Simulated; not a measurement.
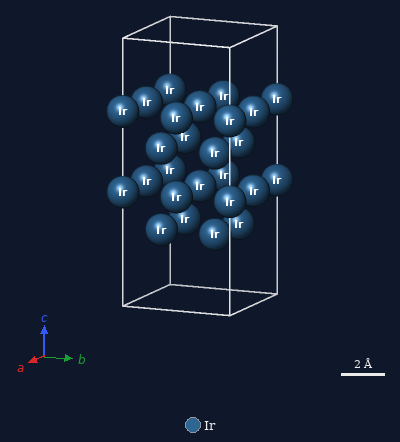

The input geometry (spheres-only view of the cell of the calculation, with the vacuum cut short, seen slightly off an axis).

**Single-point calculation, with input and output: Ir (part 1 of 2)**

System: Ir (slab, 16 atoms in the cell).
Method: DFT PBE, scalar-relativistic, plane waves, PAW, no spin polarisation.

The structure derives from an entry of the Crystallography Open Database. It belongs to a series of runs on one base structure; here: the slab at its places in the relaxed adsorbed structure. Figures and captions count atoms from 1; the log counts them from 0 in places.

## Input
```yaml
crystal:
  lattice:
    - [5.4739356049, 0.0, 0.0]
    - [0.0, 5.4739356049, 0.0]
    - [0.0, 0.0, 26.496185479]
  atoms:
    - { symbol: Ir, position: [0.25, 0.25, 0.3019302536] }
    - { symbol: Ir, position: [0.25, 0.75, 0.3019302536] }
    - { symbol: Ir, position: [0.75, 0.25, 0.3019302536] }
    - { symbol: Ir, position: [0.75, 0.75, 0.3019302536] }
    - { symbol: Ir, position: [0.5, 0.5, 0.3749720314] }
    - { symbol: Ir, position: [0.5, 0.0, 0.3749720314] }
    - { symbol: Ir, position: [0.0, 0.5, 0.3749720314] }
    - { symbol: Ir, position: [0.0, 0.0, 0.3749720314] }
    - { symbol: Ir, position: [0.7503210503, 0.7505665593, 0.448431758] }
    - { symbol: Ir, position: [0.7510496815, 0.2487008514, 0.448528076] }
    - { symbol: Ir, position: [0.248190956, 0.7515503675, 0.448519034] }
    - { symbol: Ir, position: [0.2477011377, 0.2486750143, 0.4485099425] }
    - { symbol: Ir, position: [0.0044085216, 0.0008602727, 0.5207955479] }
    - { symbol: Ir, position: [0.0009313051, 0.5000208293, 0.517109] }
    - { symbol: Ir, position: [0.5004824204, 2.28775e-05, 0.5173248564] }
    - { symbol: Ir, position: [0.5012440145, 0.5002317798, 0.5180501184] }
basis:
  ecutwfc: 420
kpoints:
  mp_grid: { grid: [4, 4, 1] }
hamiltonian:
  xc: pbe
scf:
  occupations: { method: gaussian, width: 0.1 }
output:
  forces: true
  eigenvalues: true
  write_density: true
  volumetric_format: npy
efield:
  axis: 3
  dipole_correction: true
  ramp_width: 0.04
```

Machine: 4 threads of Intel Xeon (Granite Rapids), 192 GiB of memory available, shared host.

Run as:
```bash
dft run input.yaml --threads 4 --pin off --max-ram 10240MiB --backend cpu --events-out ev --progress --plain --runs-dir out
```

## Log
```
Engine: dft, x86_64-unknown-linux-gnu
Pseudopotentials: kind: paw
Pseudopotential: Ir, paw, valence charge 17, recommended cutoff 420 eV (normal), Ir.paw
Functional definition: PBE
  parameter kappa = 0.804
  parameter beta = 0.06672455060314922
  exchange = pbe_x(kappa = kappa, mu = beta*pi^2/3)
  correlation = pbe_c(beta = beta)
Crystal: 16 atoms, lattice volume = 793.931 Å³
Basis set: ecut = 420 eV, 15493 PW (Γ), exchange–correlation on 80×80×360 points (8 copies of the dense FFT grid, shifted against one another)
Bands: 164, of which v1, the nominal top of the filled ones, is band 136 counted from 1 (135 counted from 0)
Symmetry: 1 space group operations
Space group: P1 (ITA 1), of the structure as read, at distance tolerance 9.3e-5 Å
k-points: 10 of 16 (time reversal used)
Non-local potential: Ir, projectors of the file, l = 0: 3, l = 1: 2, l = 2: 2, l = 3: 1
PAW form: soft (Blöchl's): semilocal exchange-correlation on the pseudo side does not see the compensation charge
PAW one-centre angular grid: Ir, 590 points (default); XC on 64 Gauss nodes
Initial density: superposition of atomic densities (neutral atoms: chi_scale 0, normalization atom), corrected by the library's trained network
Initial wavefunctions: pseudopotential atomic-orbital guess
Functional: x = pbe(κ = 0.804, μ = 0.2195149727645171), c = pbe(β = 0.06672455060314922)
SCF iter   1: F=—  HF=-190953.793094 eV  |F-HF|=—  |Δ(HF+E_count)|=         —  Δρ=7.93e-3  dr2=3.74e0  ethr=1.77e-3  p=0.014 e·Å  D=3.13e-3 V/Å  ΔV_dip=-0.08 eV  dr2_dipole=2.52e-2  V_vac-E_F(+/−)=5.09/5.17 eV  ⟨swp⟩=8.0  Hψ=6771  notcnv=0  defer=30
efield: sawtooth ramp at fractional position 0.8914 (placed from the atoms, in the widest stretch of the axis that holds none; the zero of the levels goes with the place), width 0.0400; the density the first Hamiltonian is built on has a dipole p = 0.014 e·Å; the dipole correction subtracts the counter field D = 3.13e-3 V/Å, which shifts the + side's vacuum level by -0.08 eV against the − side's; the planar-averaged density in the ramp window peaks in size at 7.9e-6 e/Å³
preconditioner: auto → LDOS  [metal: Δε(μ)=0.042 eV  Ē_g=5.787 eV  σ=0.100 eV  W_gap=0.23  n_scr=138 (ndim 8)  ℏωp=15.8 eV  f_vac=0.642  D(μ)=19.42/eV (n_scr^D=120)  β→1.0]
SCF iter   2: F=—  HF=-190953.658720 eV  |F-HF|=—  |Δ(HF+E_count)|=   1.34e-1  Δρ=3.21e-3  dr2=1.32e-1  ethr=1.38e-3  p=0.006 e·Å  D=1.29e-3 V/Å  ΔV_dip=-0.03 eV  dr2_dipole=2.56e-5  V_vac-E_F(+/−)=5.49/5.53 eV  ⟨swp⟩=2.0  Hψ=2110  notcnv=0  defer=148
SCF iter   3: F=—  HF=-190953.666403 eV  |F-HF|=—  |Δ(HF+E_count)|=   7.68e-3  Δρ=2.53e-3  dr2=1.35e-1  ethr=4.84e-5  p=0.006 e·Å  D=1.36e-3 V/Å  ΔV_dip=-0.04 eV  dr2_dipole=4.89e-4  V_vac-E_F(+/−)=5.48/5.51 eV  ⟨swp⟩=3.0  Hψ=3253  notcnv=0  defer=149
SCF iter   4: F=—  HF=-190953.640730 eV  |F-HF|=—  |Δ(HF+E_count)|=   2.57e-2  Δρ=4.45e-4  dr2=3.29e-3  ethr=4.84e-5  p=0.004 e·Å  D=9.29e-4 V/Å  ΔV_dip=-0.02 eV  dr2_dipole=7.16e-5  V_vac-E_F(+/−)=5.56/5.58 eV  ⟨swp⟩=2.0  Hψ=2225  notcnv=0  defer=149
SCF iter   5: F=—  HF=-190953.640142 eV  |F-HF|=—  |Δ(HF+E_count)|=   5.88e-4  Δρ=1.87e-4  dr2=7.00e-4  ethr=1.21e-6  p=0.004 e·Å  D=8.78e-4 V/Å  ΔV_dip=-0.02 eV  dr2_dipole=6.19e-7  V_vac-E_F(+/−)=5.57/5.60 eV  ⟨swp⟩=3.1  Hψ=3121  notcnv=0  defer=149
SCF iter   6: F=—  HF=-190953.640026 eV  |F-HF|=—  |Δ(HF+E_count)|=   1.16e-4  Δρ=7.61e-5  dr2=8.72e-5  ethr=2.57e-7  p=0.004 e·Å  D=8.00e-4 V/Å  ΔV_dip=-0.02 eV  dr2_dipole=7.37e-8  V_vac-E_F(+/−)=5.58/5.61 eV  ⟨swp⟩=2.0  Hψ=2204  notcnv=0  defer=149
SCF iter   7: F=—  HF=-190953.639364 eV  |F-HF|=—  |Δ(HF+E_count)|=   6.62e-4  Δρ=1.88e-5  dr2=5.64e-6  ethr=3.21e-8  p=0.003 e·Å  D=7.63e-4 V/Å  ΔV_dip=-0.02 eV  dr2_dipole=2.10e-8  V_vac-E_F(+/−)=5.59/5.61 eV  ⟨swp⟩=2.0  Hψ=2367  notcnv=0  defer=126
SCF iter   8: F=—  HF=-190953.639370 eV  |F-HF|=—  |Δ(HF+E_count)|=   5.64e-6  Δρ=5.44e-6  dr2=3.67e-7  ethr=2.07e-9  p=0.003 e·Å  D=7.53e-4 V/Å  ΔV_dip=-0.02 eV  dr2_dipole=2.44e-8  V_vac-E_F(+/−)=5.59/5.61 eV  ⟨swp⟩=3.1  Hψ=3261  notcnv=0  defer=126
SCF iter   9: F=-190953.639370 eV  HF=-190953.639370 eV  |F-HF|=1.22e-7  |Δ(HF+E_count)|=   4.59e-7  Δρ=2.10e-6  dr2=6.58e-8  ethr=3.68e-11  p=0.003 e·Å  D=7.48e-4 V/Å  ΔV_dip=-0.02 eV  dr2_dipole=5.30e-10  V_vac-E_F(+/−)=5.59/5.61 eV  ⟨swp⟩=26.7  Hψ=8831  notcnv=0
SCF 1 converged in 9 iterations: F = -190953.639370 eV  dr2 = 6.58e-8
  greatest PAW one-centre occupation: 1.000 electrons in one spin orbital (limit 2), on the Ir atom at site 11 (counted from 0), in its partial waves of l = 0
```

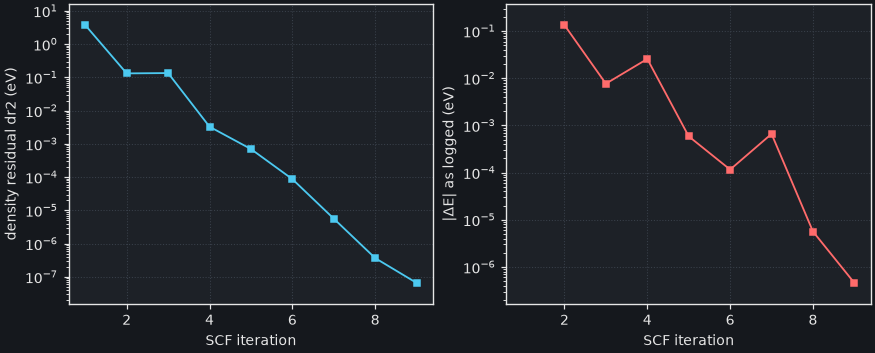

Convergence of the self-consistent field: density residual dr2 and size of the energy change against the SCF iteration. The residual falls almost steadily, with no more than small rises.

```
SCF converged after 9 iterations
Free energy (F): -190953.639370 eV
Harris-Foulkes:  -190953.639370 eV  (|F-HF|=1.22e-7)
Internal energy: -190953.535700 eV  (E = F + TS)
E sigma→0 (E₀):  -190953.587535 eV
Entropy (-TS):   -0.103670 eV (-6.479 meV/atom)
Fermi energy:    3.314305 eV
Dipole field:    D = 0.000764 V/Å  (p = 0.003351 e·Å, saw-weighted, corrected)
Work function:   Φ+ = 5.5920 eV   Φ− = 5.6123 eV
Levels:          The Fermi level and band energies are counted from a zero that moves with the ramp; work functions are not
--- Per-component energies (eV) ---
  E_band       = -7282.974516
  E_kinetic    = 9934.247788
  E_local      = -523140.454902  (includes V_loc(G=0)·N_el)
  E_nonlocal   = 1169.771106
  E_hartree    = 256617.936145
  E_xc         = -4265.811216
  E_vxc        = -4771.630252  (∫ρ·V_xc dr)
  E_paw        = -147574.677536  (= ΣΔE_a)
  E_vpaw       = -3710.791335  (= ΣTr[D̂ρ^β])
  E_aug_tail   = 0.000905  (compensation charges beyond the density's cutoff)
  E_efield     = 0.000001  (sawtooth field / dipole correction)
  E_vefield    = 0.002387  (∫n·V_field dr)
  E_ewald      = 216305.452009
  E_smearing   = -0.103670  (= −TS)
  E_closure    = 0.000000  (closes the sum)
  Σ components = -190953.639370   (vs F -190953.639370, Δ=0.00e0)
--- Forces (eV/Å), atoms counted from 1 ---
  atom   1  Ir    -0.01174092    -0.01233282     0.86488431
  atom   2  Ir    -0.00945153     0.00916298     0.86798779
  atom   3  Ir     0.00122029     0.00068287     0.86991708
  atom   4  Ir    -0.00027150    -0.00082567     0.86928949
  atom   5  Ir    -0.01543223    -0.01117332    -0.71764039
  atom   6  Ir    -0.00010176     0.01056614    -0.91160387
  atom   7  Ir     0.01464257     0.00372330    -0.91661098
  atom   8  Ir    -0.00813388    -0.00658258    -0.89442200
  atom   9  Ir     0.04720253     0.04319252     0.10219871
  atom  10  Ir    -0.01193127    -0.00091480     0.06512980
  atom  11  Ir     0.09290002    -0.04368296     0.02545249
  atom  12  Ir     0.14559249     0.04288027     0.02083044
  atom  13  Ir    -0.20370341    -0.04727081    -0.74095251
  atom  14  Ir    -0.03284142     0.02217851     0.37450862
  atom  15  Ir     0.04134263     0.00365531     0.28757477
  atom  16  Ir    -0.04929107    -0.01325861    -0.16660642
  max |Σ_I F_I| component: 6.27e-5 eV/Å
--- Band table (eV; the first three rows and the last of 10) ---
  k-point 0: bands = ["-89.5643", "-89.5412", "-89.5391", "-89.5193", "-89.4270", "-89.4137", "-89.4039", "-89.3887", "-88.7263", "-88.7160", "-88.6767", "-88.6397", "-88.6280", "-88.6091", "-88.6086", "-88.5894", "-46.7103", "-46.7012", "-46.6572", "-46.6568", "-46.6143", "-46.6137", "-46.5840", "-46.4100", "-46.4097", "-46.3617", "-46.3429", "-46.3418", "-46.2774", "-46.2771", "-46.2682", "-46.2674", "-46.2427", "-46.2406", "-46.2118", "-46.2093", "-46.0833", "-46.0829", "-46.0681", "-46.0677",
      "-45.7786", "-45.7743", "-45.7578", "-45.7542", "-45.6984", "-45.6919", "-45.6782", "-45.6781", "-45.4752", "-45.4575", "-45.4398", "-45.4358", "-45.4303", "-45.4146", "-45.4033", "-45.3964", "-45.3819", "-45.3585", "-45.3581", "-45.3470", "-45.3469", "-45.3420", "-45.3250", "-45.3179", "-6.7591", "-4.8566", "-4.0338", "-4.0331", "-3.9574", "-3.9546", "-3.8374", "-3.7461", "-3.6811", "-3.4399", "-3.2297", "-3.1931", "-3.1930", "-2.5602", "-2.5337", "-2.4282",
      "-2.4279", "-2.3879", "-2.2845", "-2.1313", "-1.5770", "-1.5770", "-1.0559", "-0.7888", "-0.7870", "-0.7515", "-0.7352", "-0.4350", "-0.3085", "-0.3082", "-0.2593", "-0.2502", "-0.1517", "-0.1501", "-0.1035", "-0.0335", "0.0468", "0.0483", "0.2877", "0.3335", "0.4168", "0.4174", "0.7756", "0.7762", "1.0544", "1.0819", "1.1665", "1.2284", "1.2304", "1.3536", "1.4063", "1.4104", "2.0805", "2.3822", "2.5568", "2.5898",
      "2.6113", "2.6123", "2.6678", "2.7071", "3.1112", "3.1157", "3.1376", "3.1793", "3.2289", "3.2361", "3.2364", "3.4651", "3.4657", "3.5214", "3.8307", "3.8459", "4.0663", "4.0942", "4.1127", "4.1138", "4.1202", "4.3358", "4.4702", "4.4708", "4.6310", "4.7140", "4.7675", "4.7685", "4.7784", "4.8177", "5.1415", "5.4066", "5.5223", "5.9187", "5.9204", "5.9931", "6.0309", "6.7293", "6.7297", "8.1081",
      "8.2896", "8.2896", "8.3420", "8.7529"]
```

The PBE single point behind this (16 atoms in its input) took 21 s (wall time) on 4 threads of Intel Xeon 6975P-C (Granite Rapids). The machine was shared, so the time is rough. The program was a development build.
